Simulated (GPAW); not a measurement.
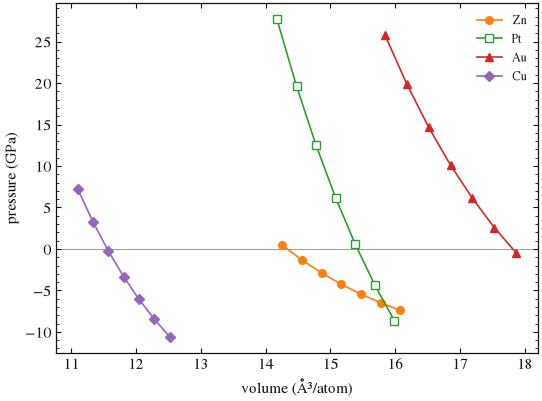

The figure shows the pressure against volume, with one curve for each element, for Au, Cu, Pt and Zn (all in space group Fm-3m (No. 225)).

How it was computed, with GPAW 26.7.0: PAW DFT in plane waves, on a grid or in atomic orbitals, no spin polarisation; energies at scaled volumes of the given cell, shape and fractions fixed, counted from the fit's minimum, third-order Birch-Murnaghan fit. Level: r2SCAN.

- occupations: Fermi–Dirac
- smearing width: 0.05 eV
- potentials: GPAW PAW data sets (gpaw data 1.2.1)
- wave cutoff: 600 eV

Settings that differ: Zn: k mesh 12×12×12; Pt: k mesh 12×12×12; Au: k mesh 11×11×11; Cu: k mesh 13×13×13.

Order the curves by fitted equilibrium volume, smallest first.

Answer. Cu 11.575, Zn 14.336, Pt 15.419, Au 17.816 Å³/atom.

Order the curves by fitted bulk modulus, smallest first.

Answer. Zn 87.0, Au 153.7, Cu 162.0, Pt 263.6 GPa.

For Zn: what does the pressure do across the range?

Answer. It falls from 0.44 GPa at volume 14.26 Å³/atom to −7.41 GPa at 16.08 Å³/atom, and changes sign near 14.33 Å³/atom.

Keep in mind: the fit and the printed pressures may not fully agree, or the minimum may lie near the end of the range; spin-orbit coupling left out, heavy elements (Pt, Au).

Time and hardware: 4 timed runs behind this (r2SCAN equation of state) took 91 s to 4 min of wall time each, on one thread of AMD EPYC 9R45 (Zen 5) or Arm Neoverse V2. The hosts were shared, so the times are rough.
